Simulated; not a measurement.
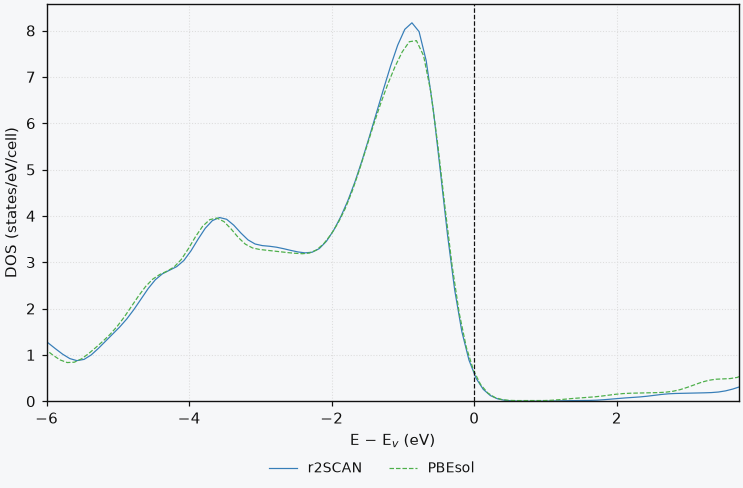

Total densities of states of SnO2, space group Pnnm (No. 58), 6 atoms in the cell (a = 4.79 Å, b = 4.87 Å, c = 3.24 Å, α = 90.00°, β = 90.00°, γ = 90.00°), by two methods on the same cell. The DOS curves are built from the levels of the k mesh with Gaussians 0.55 eV wide, which also blur the band edges; ripples of that width can come from the mesh. Each is counted from its own valence-band top.

> How do the methods compare?

r2SCAN gives a gap of 1.40 eV and PBEsol gives a gap of 0.72 eV.

Settings. r2SCAN: built-in PAW, no spin polarisation, no spin-orbit coupling, 6×6×8 k mesh, 500 eV cutoff, Fermi-Dirac smearing of 0.05 eV. PBEsol: built-in PAW, no spin polarisation, no spin-orbit coupling, 6×6×8 k mesh, 420 eV cutoff, Fermi-Dirac smearing of 0.05 eV.

Gaps are the smallest over all k points computed. The cell is at −8 GPa in r2SCAN and −6 GPa in PBEsol. The PAW data sets were made with another functional. LDA, GGA and most meta-GGA functionals understate gaps. The usual form of SnO2 is rutile.

Wall time of the runs with 6 atoms in the input: PBEsol band structure, 14 s on 2 threads of Intel Xeon at 2.1 GHz (Emerald Rapids); r2SCAN band structure, 39 s on one thread of Intel Xeon at 2.3 GHz. This isn't a like-for-like benchmark. The hosts were shared, so the times are rough. The program was a development build.
